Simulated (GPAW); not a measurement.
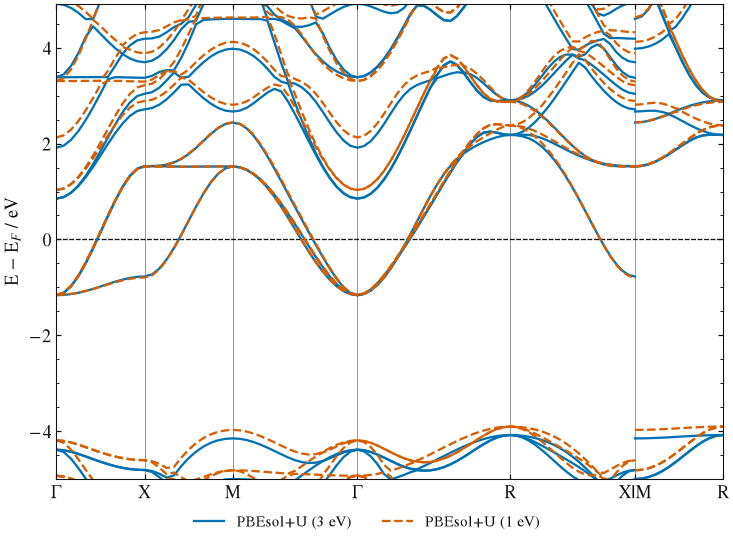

Band structures of cubic perovskite-type BaTaO$_{3}$, space group Pm-3m, 5 atoms in the cell (cubic a = 4.131 Å), by two methods on the same cell. Each is counted from its own Fermi level.

How do the methods compare?

Answer. Both give a metal. Levels within 1 eV of the Fermi level in either run differ by 0.04 eV on average and by 0.18 eV at most (at Γ). Filled levels 1 to 5 eV under it lie 0.17 eV higher on average in PBEsol+U (1 eV) than in PBEsol+U (3 eV).

Settings. PBEsol+U (3 eV): Ta d U = 3 eV, PAW data sets generated in the run's folder for this functional, no spin polarisation, no spin-orbit coupling, 7×7×7 k mesh, 800 eV cutoff, Fermi-Dirac smearing of 0.05 eV (GPAW). PBEsol+U (1 eV): Ta d U = 1 eV, PAW data sets generated in the run's folder for this functional, no spin polarisation, no spin-orbit coupling, 7×7×7 k mesh, 800 eV cutoff, Fermi-Dirac smearing of 0.05 eV (GPAW 26.7.0).

The cell is at −5 GPa in PBEsol+U (3 eV) and −6 GPa in PBEsol+U (1 eV). An odd number of electrons without spin polarisation forces a metal. Spin-orbit coupling is left out, which matters for Ta. The cell comes from a database of computed structures, and whether it is the stable form of this composition wasn't checked.

Timing: of two timed runs behind this (PBEsol+U band structure; inputs of 5 atoms), the shorter took 3.5 min of wall time and the longer 4.7 min, on one thread of Intel Xeon Platinum 8488C (Sapphire Rapids). The hosts were shared, so the times are rough.
